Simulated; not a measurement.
The input:

```
crystal:
  lattice:
    - [0.0, 5.83358, 0.0]
    - [5.83358, 0.0, 0.0]
    - [2.91679, 2.91679, -5.971222]
  atoms:
    - { symbol: Se, position: [0.367, 0.407, 0.726] }
    - { symbol: Se, position: [0.593, 0.093, 0.274] }
    - { symbol: Se, position: [0.907, 0.867, 0.726] }
    - { symbol: Se, position: [0.133, 0.633, 0.274] }
    - { symbol: Hg, position: [0.0, 0.0, 0.0] }
    - { symbol: In, position: [0.75, 0.25, 0.5] }
    - { symbol: In, position: [0.5, 0.5, 0.0] }
  symmetry: { tolerance: 0.0003 }
kpoints:
  mp_grid: { grid: [5, 5, 5], shift: [0, 0, 0] }
  band_path:
    path:
      - [0.0, 0.0, 0.0]
      - [0.5, -0.5, 0.0]
      - [0.5, -0.5, 0.25]
      - [0.0, -0.5, 0.0]
      - [0.0, 0.0, 0.0]
      - [0.0, 0.0, 0.5]
      - [0.0, -0.38069631, 0.30965185]
      - [0.0, -0.61930369, -0.30965185]
      - [0.0, 0.0, 0.0]
      - [0.5, -0.5, 0.0]
      - [0.38069631, -0.61930369, -0.11930369]
    npoints: 6
magnetization:
  spin_polarized: false
scf:
  occupations: { method: gaussian, width: 0.1892 }
  lower_state_search: "off"
  max_iter: 200
hamiltonian:
  pseudopotentials: { kind: paw }
  xc: r2scan
basis:
  ecutwfc: 500
  fft_grid_basis: typed
output:
  forces: true
  stress: true
  eigenvalues: true
  bader: true
  populations: true
  elf: true
  write_potential: true
  volumetric_format: npy
  dos:
    e_range: [-12, 8]
    de: 0.05
    projected: { site_lists: { Hg: [Hg], In: [In], Se: [Se] } }
checkpoint:
  read: saved_state
```

What does the calculation give for the electronic structure? The path is Γ–X–P–N–Γ–M–S–S0–Γ–X–R.

The bands leave a gap. The gap along this path is 0.98 eV and direct: both edges lie at Γ. Two bands meet at the valence-band top at Γ: it is doubly degenerate (spin aside). The top valence band spans 0.8 eV and the lowest conduction band 2.0 eV. The direct gaps are 2.36 eV at X, 3.30 eV at M and 3.48 eV at S.

The atoms aren't at rest in this cell (largest force 0.4 eV/Å), so the relaxed material can differ. Spin-orbit coupling is left out, which matters for Hg.

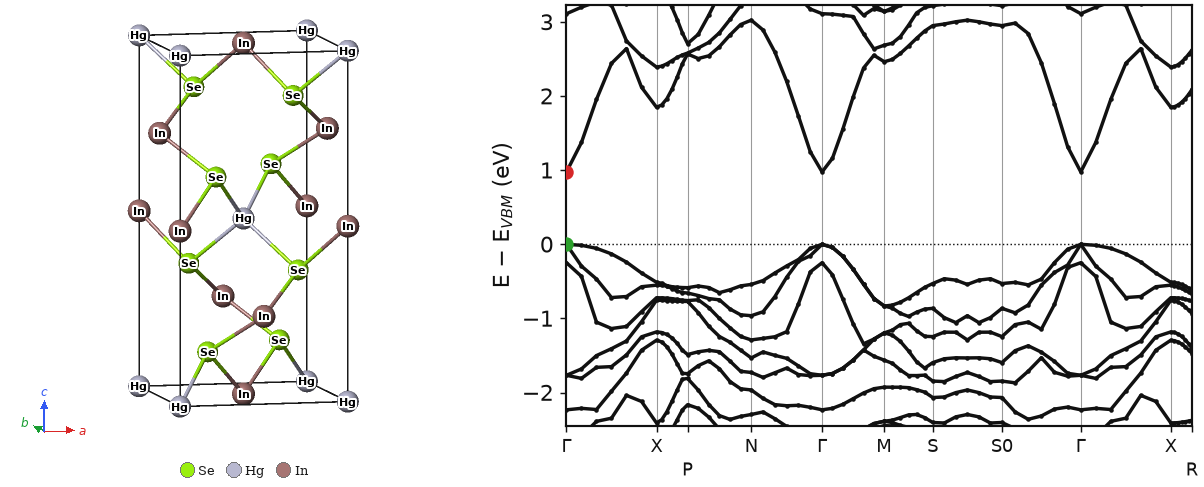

Band structure, beside the structure. Energies are counted from the top of the valence band. The path runs straight from each named point to the next. The path has few k points, so lines between them are rough.

Cost: the run behind this (7 atoms in its input) took 1.7 min on one thread (processor not recorded). The program was a development build.
